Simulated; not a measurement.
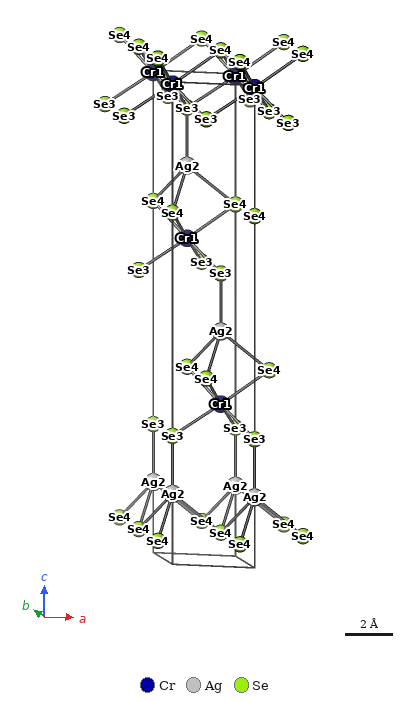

Figure 1. The structure (ball-and-stick view of the cell 3 times as large as that of the calculation, set on its symmetry axes, seen slightly off an axis; bonded neighbours outside the cell are drawn too; atoms are numbered from 1 in the order of the input). An atom can appear more than once, as a periodic image.

**Density-of-states calculation, with input and output: CrAgSe2 (part 1 of 2)**

System: CrAgSe2 (4 atoms in the cell).
Method: DFT HSE06, scalar-relativistic, plane waves, PAW, spin-polarised (unnamed code).

The structure derives from an entry of the Crystallography Open Database. Figures and captions count atoms from 1; the log counts them from 0 in places.

## Log
```
Warning: output.stress: scf.convergence.dr2_threshold = 1e-7 eV (the SCF's general default) is looser than the 4e-10 eV advised for a printed stress (1e-10 eV for each atom of the cell: 4). What an SCF threshold leaves in a stress goes as its square root, and in the free energy as the threshold itself, and one threshold admits the most on a small cell: of the crystals measured, under no hybrid functional and no lock of the moments, on runs that ended without the residual-converged pass, on stresses that held no estimate of that error, the worst erred by over 100 MPa in a component at 1e-7 eV an atom and by under 5 at 1e-10. Set scf.convergence.dr2_threshold to 4e-10 eV or tighter. The threshold is an SCF's pass mark: one that does not reach it within its budget of iterations ends unconverged, or closes short of it on a stop that the run arms, and scf.convergence.dr2_threshold's page says what that costs each kind of run
Warning: output.stress: scf.exx.energy_threshold = 1e-6 eV is looser than the 4e-8 eV advised for a stress under a hybrid functional (1e-8 eV for each atom of the cell: 4). Every SCF of the exchange loop can meet its threshold on dr2 while the loop round them stops early: no threshold on dr2 bounds what that leaves in the stress. Set scf.exx.energy_threshold to 4e-8 eV or tighter. The threshold is the loop's pass mark: a loop that does not reach it within its budget of cycles ends unconverged, and scf.exx.energy_threshold's page has the law
basis.fft_grid_basis auto: the FFT boxes are laid along the combinations [[1, -1, 0], [0, 1, 0], [0, -1, 1]] of the cell's own vectors, 3.702, 7.318 and 3.702 Å long. The dense box has 25×50×25 points. Along the cell's own vectors, as sized, it would have 50×50×50, 4.00 times as many. Of the 6 symmetry operations that the crystal satisfies within crystal.symmetry.tolerance (time reversal apart; of a slab, those that keep its plane) the dense box along the cell's own vectors carries 6, and the one as laid loses 4 of those. basis.fft_grid_basis: typed keeps the cell's own vectors: state it where this run's energies or levels are differenced outside the engine with another run's, or held beside a run that keeps those vectors. Those combinations have planes normal to reciprocal vector 3, as the cell's own vectors have. Each planar average written beside output.write_density, output.write_potential has a row for each plane of the box: 25. The volumetric files lie along those combinations, not along the cell's own vectors: a cube or XSF file states them, and fields.json those of NumPy files.
scf.n_extra_bands = 15 over 33 filled bands (N_el = 65.0): the run solves 48 bands
Engine: dft, aarch64-unknown-linux-gnu
Pseudopotentials: kind: paw
Pseudopotential: Cr, paw, valence charge 14, recommended cutoff 420 eV (normal), Cr.paw
Pseudopotential: Ag, paw, valence charge 19, recommended cutoff 420 eV (normal), Ag.paw
Pseudopotential: Se, paw, valence charge 16, recommended cutoff 420 eV (normal), Se.paw
Functional definition: HSE06
  parameter a = 0.25
  parameter omega = 0.11/bohr
  exchange = pbe_x - a*pbe_x_sr(omega) + a*exact_x_sr(omega)
  correlation = pbe_c
Crystal: 4 atoms, lattice volume = 83.086 Å³
Basis set: ecut = 420 eV, 1637 PW (Γ), FFT grids on a1−a2, a2, −a2+a3, exchange–correlation on 50×100×50 points (8 copies of the dense FFT grid, shifted against one another)
Bands: 48, of which v1, the nominal top of the filled ones, is band 33 counted from 1 (32 counted from 0)
Symmetry: 6 space group operations
Space group: R3m (ITA 160), of the structure as read, at distance tolerance 4.4e-5 Å
Magnetic group: BNS 160.65 (UNI 1295), of the structure as read, at distance tolerance 4.4e-5 Å
k-points: 13 of 64 (time reversal used)
Non-local potential: Cr, projectors of the file, l = 0: 3, l = 1: 2, l = 2: 3, l = 3: 1
Non-local potential: Ag, projectors of the file, l = 0: 3, l = 1: 2, l = 2: 2, l = 3: 1
Non-local potential: Se, projectors of the file, l = 0: 2, l = 1: 2, l = 2: 3, l = 3: 1
PAW form: soft (Blöchl's): semilocal exchange-correlation on the pseudo side does not see the compensation charge
PAW frozen core: Cr, regenerated for the run's functional, and the local potential with it (the file was generated under x = pbe(κ = 0.804, μ = 0.2195149727645171), c = pbe(β = 0.06672455060314922))
PAW frozen core: Ag, regenerated for the run's functional, and the local potential with it (the file was generated under x = pbe(κ = 0.804, μ = 0.2195149727645171), c = pbe(β = 0.06672455060314922))
PAW frozen core: Se, regenerated for the run's functional, and the local potential with it (the file was generated under x = pbe(κ = 0.804, μ = 0.2195149727645171), c = pbe(β = 0.06672455060314922))
PAW one-centre angular grid: Cr, 590 points (default); XC on 64 Gauss nodes
PAW one-centre angular grid: Ag, 590 points (default); XC on 96 Gauss nodes
PAW one-centre angular grid: Se, 590 points (default); XC on 64 Gauss nodes
Initial density: superposition of atomic densities (chi_scale 0.1, normalization cell, long waves kept (reshape's long-wave potential 0.11 eV rms))
Starting moments: Σ|m| = 3 μB on 1 of 4 sites
Initial wavefunctions: pseudopotential atomic-orbital guess
Functional: x = pbe(κ = 0.804, μ = 0.2195149727645171), c = pbe(β = 0.06672455060314922), warm-up for x = pbe(κ = 0.804, μ = 0.2195149727645171) + 0.25 (exact − pbe) at short range (hse, ω = 0.20786987370883472 Å⁻¹), c = pbe(β = 0.06672455060314922); HSE06 as pw.x's `hse` composes it (authors' and Libxc's form: `xc: wpbeh`)
iter 1 solved again at ethr=2.62e-2 eV; its pass at ethr=1.00e-1 eV (dr2=1.70e1 eV) is discarded
SCF iter   1: F=—  HF=-21908.679084 eV  |F-HF|=—  |Δ(HF+E_count)|=         —  Δρ=5.22e-2 (↑4.41e-2 ↓5.22e-2)  dr2=1.70e1  dr2_m=1.29e-1  M=2.908 μB ∫|m|=3.140 μB  β_m=1.00  ethr=2.62e-2  ⟨swp⟩=2.0  Hψ=6405  notcnv=0
preconditioner: auto → Kerker (q_TF=auto, 2.619 Å⁻¹)  [metal: Δε(μ)=0.016 eV  Ē_g=11.643 eV  σ=0.050 eV  W_gap=0.18  n_scr=28 (ndim 8)  ℏωp=21.9 eV  f_vac=0.049  D(μ)=3.82/eV (n_scr^D=36)]
spin=Collinear: Kerker preconditioning applied to the charge; magnetization (m = ρ↑ − ρ↓) channel mixes plain (no charge-response kernel on spin).
SCF iter   2: F=—  HF=-21908.182499 eV  |F-HF|=—  |Δ(HF+E_count)|=   4.97e-1  Δρ=2.44e-2 (↑2.44e-2 ↓2.07e-2)  dr2=1.88e0  dr2_m=4.31e-2  M=3.000 μB ∫|m|=3.308 μB  β_m=1.00  ethr=2.62e-2  ⟨swp⟩=2.6  Hψ=2517  notcnv=0
preconditioner: auto → none  [insulator: Δε(μ)=0.568 eV  Ē_g=11.903 eV  σ=0.050 eV  W_gap=1.00  n_scr=28 (ndim 8)  ℏωp=21.9 eV  f_vac=0.045  D(μ)=0.00/eV (n_scr^D=0)]
SCF iter   3: F=—  HF=-21907.815251 eV  |F-HF|=—  |Δ(HF+E_count)|=   3.67e-1  Δρ=1.44e-2 (↑1.28e-2 ↓1.44e-2)  dr2=5.38e-1  dr2_m=3.94e-3  M=3.000 μB ∫|m|=3.399 μB  β_m=1.00  ethr=2.90e-3  ⟨swp⟩=4.6  Hψ=3164  notcnv=0  defer=3
SCF iter   4: F=—  HF=-21907.780768 eV  |F-HF|=—  |Δ(HF+E_count)|=   3.45e-2  Δρ=7.79e-3 (↑6.46e-3 ↓7.79e-3)  dr2=1.09e-1  dr2_m=1.99e-3  M=3.000 μB ∫|m|=3.440 μB  β_m=1.00  ethr=8.28e-4  ⟨swp⟩=2.8  Hψ=2564  notcnv=0  defer=1
SCF iter   5: F=—  HF=-21907.799311 eV  |F-HF|=—  |Δ(HF+E_count)|=   1.85e-2  Δρ=4.08e-3 (↑4.08e-3 ↓1.93e-3)  dr2=1.73e-2  dr2_m=2.19e-3  M=3.000 μB ∫|m|=3.463 μB  β_m=1.00  ethr=1.68e-4  ⟨swp⟩=4.0  Hψ=3068  notcnv=0  defer=5
iter 6 solved again at ethr=1.60e-6 eV; its pass at ethr=2.66e-5 eV (dr2=1.04e-3 eV) is discarded
SCF iter   6: F=—  HF=-21907.804356 eV  |F-HF|=—  |Δ(HF+E_count)|=   5.04e-3  Δρ=8.38e-4 (↑8.38e-4 ↓4.82e-4)  dr2=1.05e-3  dr2_m=1.04e-4  M=3.000 μB ∫|m|=3.448 μB  β_m=0.30  ethr=1.60e-6  ⟨swp⟩=2.2  Hψ=4740  notcnv=0  defer=4
SCF iter   7: F=—  HF=-21907.810061 eV  |F-HF|=—  |Δ(HF+E_count)|=   5.71e-3  Δρ=9.37e-4 (↑9.37e-4 ↓2.48e-4)  dr2=1.03e-3  dr2_m=1.78e-4  M=3.000 μB ∫|m|=3.440 μB  β_m=0.30  ethr=1.60e-6  ⟨swp⟩=3.2  Hψ=2203  notcnv=0  defer=4
Mixer restart at iter 7: flushing history
spin-set hold released at iteration 7 (site moments contracting): the magnetisation degrees of freedom join the quasi-Newton model from the next iteration; the mixer history was flushed
SCF iter   8: F=—  HF=-21907.813090 eV  |F-HF|=—  |Δ(HF+E_count)|=   3.03e-3  Δρ=6.52e-4 (↑3.48e-4 ↓6.52e-4)  dr2=1.09e-3  dr2_m=6.03e-5  M=3.000 μB ∫|m|=3.438 μB  β_m=0.46  ethr=1.58e-6  ⟨swp⟩=3.0  Hψ=2180  notcnv=0  defer=3
SCF iter   9: F=—  HF=-21907.816034 eV  |F-HF|=—  |Δ(HF+E_count)|=   2.94e-3  Δρ=1.93e-3 (↑1.93e-3 ↓5.02e-4)  dr2=8.21e-3  dr2_m=4.17e-4  M=3.000 μB ∫|m|=3.424 μB  β_m=0.44  ethr=1.58e-6  ⟨swp⟩=3.3  Hψ=2516  notcnv=0  defer=3
SCF iter  10: F=—  HF=-21907.816353 eV  |F-HF|=—  |Δ(HF+E_count)|=   3.19e-4  Δρ=3.39e-4 (↑3.39e-4 ↓3.16e-4)  dr2=2.43e-4  dr2_m=6.79e-5  M=3.000 μB ∫|m|=3.418 μB  β_m=0.41  ethr=1.58e-6  ⟨swp⟩=3.3  Hψ=2325  notcnv=0  defer=3
SCF iter  11: F=—  HF=-21907.816331 eV  |F-HF|=—  |Δ(HF+E_count)|=   2.17e-5  Δρ=3.57e-4 (↑3.57e-4 ↓1.92e-4)  dr2=4.62e-5  dr2_m=5.60e-5  M=3.000 μB ∫|m|=3.416 μB  β_m=0.62  ethr=3.73e-7  ⟨swp⟩=2.9  Hψ=2168  notcnv=0  defer=3
SCF iter  12: F=—  HF=-21907.816367 eV  |F-HF|=—  |Δ(HF+E_count)|=   3.60e-5  Δρ=9.95e-5 (↑9.95e-5 ↓9.35e-5)  dr2=2.78e-5  dr2_m=4.11e-6  M=3.000 μB ∫|m|=3.411 μB  β_m=0.51  ethr=7.11e-8  ⟨swp⟩=3.1  Hψ=2506  notcnv=0  defer=2
SCF iter  13: F=-21907.816363 eV  HF=-21907.816363 eV  |F-HF|=2.27e-8  |Δ(HF+E_count)|=   4.47e-6  Δρ=2.29e-5 (↑2.02e-5 ↓2.29e-5)  dr2=1.81e-7  dr2_m=3.06e-7  M=3.000 μB ∫|m|=3.410 μB  ethr=4.28e-8  ⟨swp⟩=3.1  Hψ=2314  notcnv=0  defer=2
SCF 1 stopped early in 13 iterations: F = -21907.816363 eV  dr2 = 1.81e-7
  greatest PAW one-centre occupation: 1.000 electrons in one spin orbital (limit 2), on the Ag atom at site 1 (counted from 0), in its partial waves of l = 0
Initial density: handed on by an earlier stage of this run
Starting moments: Σ|m| = 3 μB on 1 of 4 sites; this step starts from the density that it was given
Initial wavefunctions: those handed on with the density
Functional: x = pbe(κ = 0.804, μ = 0.2195149727645171) + 0.25 (exact − pbe) at short range (hse, ω = 0.20786987370883472 Å⁻¹), c = pbe(β = 0.06672455060314922); HSE06 as pw.x's `hse` composes it (authors' and Libxc's form: `xc: wpbeh`)
Exchange kernel: α = 0.2500, screened, ω = 0.2079 Å⁻¹, Wigner–Seitz truncation, v(0) = 1028.2047 eV·Å³, q-mesh 4×4×4, nearest image of the exchange supercell L = 14.81 Å, pair-density grid 24×48×24, without the augmentation charges, whose exchange is taken in its separable form by FFT convolution over the k-point mesh (the finest that the files' search goes to), smooth part of the exact exchange by density-matrix convolution
Frozen-core exchange: fock
SCF iter   1: F=—  HF=-21913.946478 eV  |F-HF|=—  |Δ(HF+E_count)|=         —  Δρ=1.19e-2 (↑7.76e-3 ↓1.19e-2)  dr2=4.43e-1  dr2_m=8.94e-3  M=3.000 μB ∫|m|=3.540 μB  β_m=0.30  ethr=2.78e-9  ⟨swp⟩=12.0  Hψ=7457  notcnv=0
preconditioner: auto → none  [insulator: Δε(μ)=1.291 eV  Ē_g=14.040 eV  σ=0.050 eV  W_gap=1.00  n_scr=28 (ndim 8)  ℏωp=21.9 eV  f_vac=0.074  D(μ)=0.00/eV (n_scr^D=0)]
SCF iter   2: F=—  HF=-21913.918358 eV  |F-HF|=—  |Δ(HF+E_count)|=   2.81e-2  Δρ=9.98e-3 (↑9.98e-3 ↓3.87e-3)  dr2=9.44e-2  dr2_m=3.09e-2  M=3.000 μB ∫|m|=3.624 μB  β_m=0.27  ethr=2.78e-9  ⟨swp⟩=5.6  Hψ=5875  notcnv=0  defer=1
SCF iter   3: F=—  HF=-21913.920981 eV  |F-HF|=—  |Δ(HF+E_count)|=   2.62e-3  Δρ=6.68e-3 (↑6.68e-3 ↓4.21e-3)  dr2=1.04e-2  dr2_m=1.98e-2  M=3.000 μB ∫|m|=3.634 μB  β_m=0.55  ethr=2.78e-9  ⟨swp⟩=5.0  Hψ=5412  notcnv=0
SCF iter   4: F=—  HF=-21913.926178 eV  |F-HF|=—  |Δ(HF+E_count)|=   5.20e-3  Δρ=2.59e-3 (↑1.42e-3 ↓2.59e-3)  dr2=1.56e-2  dr2_m=4.11e-4  M=3.000 μB ∫|m|=3.653 μB  β_m=0.56  ethr=2.78e-9  ⟨swp⟩=5.0  Hψ=5399  notcnv=0
SCF iter   5: F=—  HF=-21913.923021 eV  |F-HF|=—  |Δ(HF+E_count)|=   3.16e-3  Δρ=8.45e-4 (↑8.45e-4 ↓4.25e-4)  dr2=1.09e-3  dr2_m=1.27e-4  M=3.000 μB ∫|m|=3.674 μB  β_m=0.50  ethr=2.78e-9  ⟨swp⟩=5.0  Hψ=4900  notcnv=0
SCF iter   6: F=—  HF=-21913.922770 eV  |F-HF|=—  |Δ(HF+E_count)|=   2.52e-4  Δρ=3.86e-4 (↑3.86e-4 ↓9.74e-5)  dr2=2.72e-4  dr2_m=2.76e-5  M=3.000 μB ∫|m|=3.678 μB  β_m=0.57  ethr=2.78e-9  ⟨swp⟩=4.3  Hψ=4291  notcnv=0
SCF iter   7: F=-21913.922732 eV  HF=-21913.922747 eV  |F-HF|=1.44e-5  |Δ(HF+E_count)|=   2.28e-5  Δρ=1.19e-4 (↑8.63e-5 ↓1.19e-4)  dr2=2.04e-5  dr2_m=5.45e-6  M=3.000 μB ∫|m|=3.680 μB  ethr=2.78e-9  ⟨swp⟩=4.1  Hψ=4172  notcnv=0
SCF 2 stopped early in 7 iterations: F = -21913.922732 eV  dr2 = 2.04e-5
  Residual-converged pass: ⟨swp⟩=2.0  Hψ=2057  notcnv=0  max |occ|·‖R‖ = 5.8e-6 eV (tolerance 6.7e-6 eV)  dr2=2.04e-5  dr2_m=5.45e-6  dr2_onsite=6.03e-6  max |Δocc| = 2.9e-55
  greatest PAW one-centre occupation: 1.001 electrons in one spin orbital (limit 2), on the Ag atom at site 1 (counted from 0), in its partial waves of l = 0
hybrid outer 1: dexx = +7.258e-2 eV, tail = 4.12e-4 eV
Exchange kernel: α = 0.2500, screened, ω = 0.2079 Å⁻¹, Wigner–Seitz truncation, v(0) = 1028.2047 eV·Å³, q-mesh 4×4×4, nearest image of the exchange supercell L = 14.81 Å, pair-density grid 24×48×24, without the augmentation charges, whose exchange is taken in its separable form by FFT convolution over the k-point mesh (the finest that the files' search goes to), smooth part of the exact exchange by density-matrix convolution
Frozen-core exchange: fock
```

Run time: the HSE06 single point behind this (4 atoms in its input) needed 89 s of wall time on 4 threads of Arm Neoverse V1, with a peak memory of 1.7 GiB. Command: `dft run input.yaml --threads 4 --pin off --max-ram 8192MiB --backend cpu --events-out ev --progress --plain --runs-dir out`. The host was shared, and the unnamed code was a development build.
